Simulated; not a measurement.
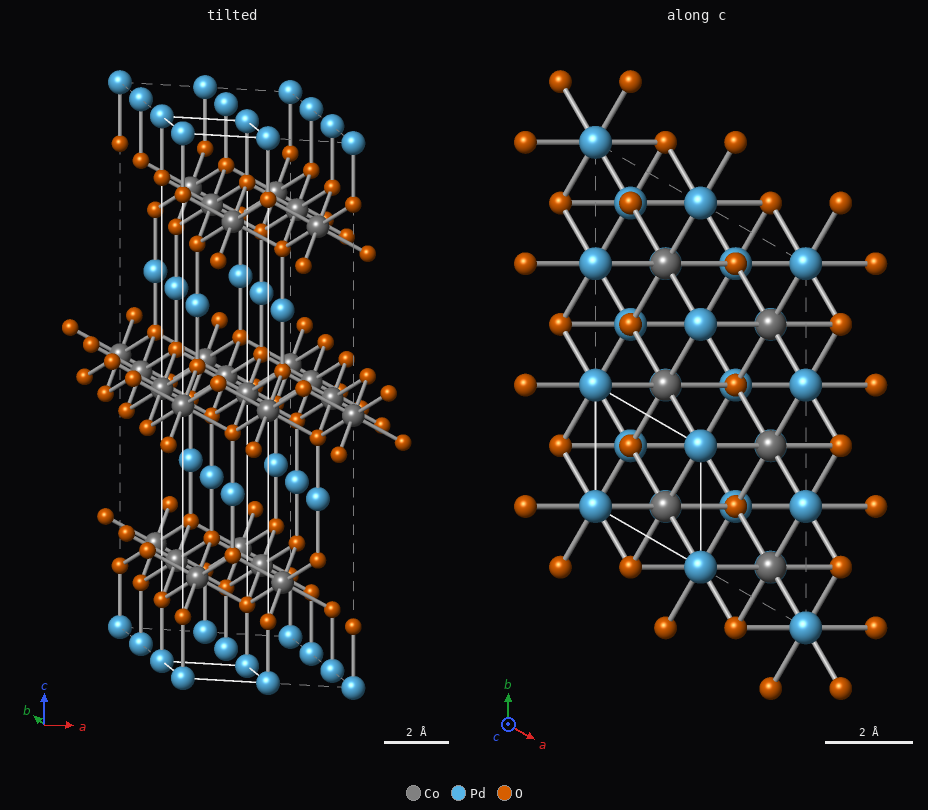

The image is a ball-and-stick drawing of a crystal, viewed slightly off an axis and along the c axis. Shown are 2×3×1 repeats of the conventional unit cell, one of them outlined in solid lines. A few atoms beyond the faces are included.

CoPdO2, space group R-3m (No. 166), a = 2.81 Å, b = 2.81 Å, c = 17.62 Å, α = 90.00°, β = 90.00°, γ = 120.00°.

All computed values are from the program, DFT PBEsol, scalar-relativistic, plane waves, PAW. Settings: E_cut = 420 eV, k-points about 0.14 Å⁻¹ apart, Gaussian smearing of 0.15 eV, no spin polarisation (a spin-restricted run, not always the ground state).

### What is the band gap, if any?

No gap: in this calculation bands cross the Fermi level.

### State the hydrostatic pressure.

The computed pressure is 0.0 GPa, close to zero.

It goes back to a structure as deposited in the Crystallography Open Database. Earlier steps of the study may have refined or changed the cell and positions. It was run through an electronic-structure code as a DFT input.

The PBEsol single point behind this (4 atoms in its input) took 21 s on one thread of Intel Xeon 6975P-C (Granite Rapids), with a peak memory of 0.77 GiB. The host was shared with other jobs. The program was a development build.
